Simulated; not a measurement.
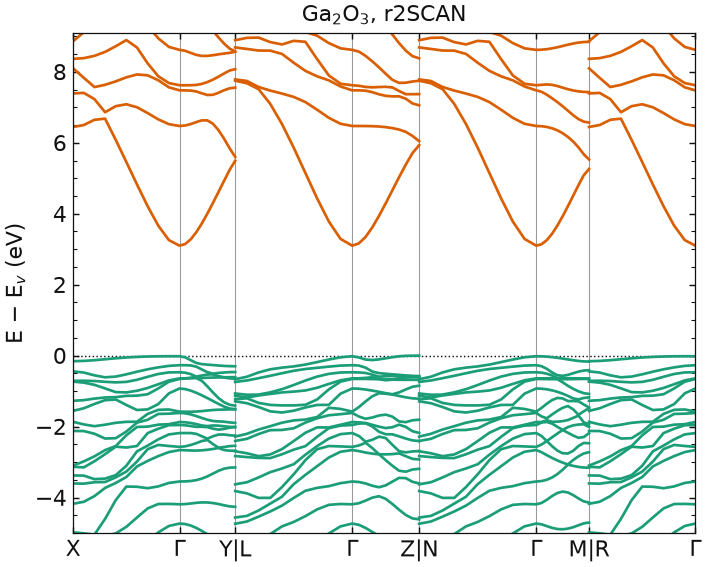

Band structure. Energies are counted from the top of the valence band.

System: Ga2O3, space group C2/m, 10 atoms in the primitive cell; a = 6.29 Å, b = 6.29 Å, c = 5.80 Å, α = 103.41°, β = 103.41°, γ = 27.93°.

Computed with an electronic-structure code: r2SCAN, built-in PAW, no spin polarisation, no spin-orbit coupling, 9×9×5 k mesh, 500 eV cutoff, Fermi-Dirac smearing of 0.05 eV.

**Is there a gap? Give its size, its kind and where the band edges lie.**

The material is gapped. The gap along this path is 3.10 eV, from the valence-band top at Z to the conduction-band bottom at Γ; the smallest direct gap, at Γ, is only slightly larger at 3.12 eV. At Γ the top valence band lies only 0.02 eV lower.

**How many bands meet at the valence-band top?**

The top valence level at Z is a single band, not degenerate (spin aside).

**How much do the top valence band and the lowest conduction band disperse along the path?**

The top valence band spans 0.7 eV and the lowest conduction band 4.7 eV.

**What are the direct gaps at Γ and X?**

The direct gaps are 3.12 eV at Γ and 6.60 eV at X.

The PAW data sets were made with another functional. LDA, GGA and most meta-GGA functionals understate gaps. In reduced coordinates of the cell that was run, X is (0, 0.5, 0), Y is (0, 0, −0.5), L is (0, 0.5, −0.5), Z is (−0.5, −0.5, 0.5), N is (−0.5, 0, 0.5), M is (−0.5, −0.5, 0) and R is (−0.5, 0, 0).

Run time: the r2SCAN band structure behind this (10 atoms in its input) took 73 s (wall time) on 2 threads of Arm Neoverse V2, with a peak memory of 1.1 GiB. The command was `dft run input.yaml --threads 2 --pin off --max-ram 5120MiB --backend cpu --events-out ev --progress --plain --runs-dir out`. The host was shared, so the time is rough. The program was a development build.
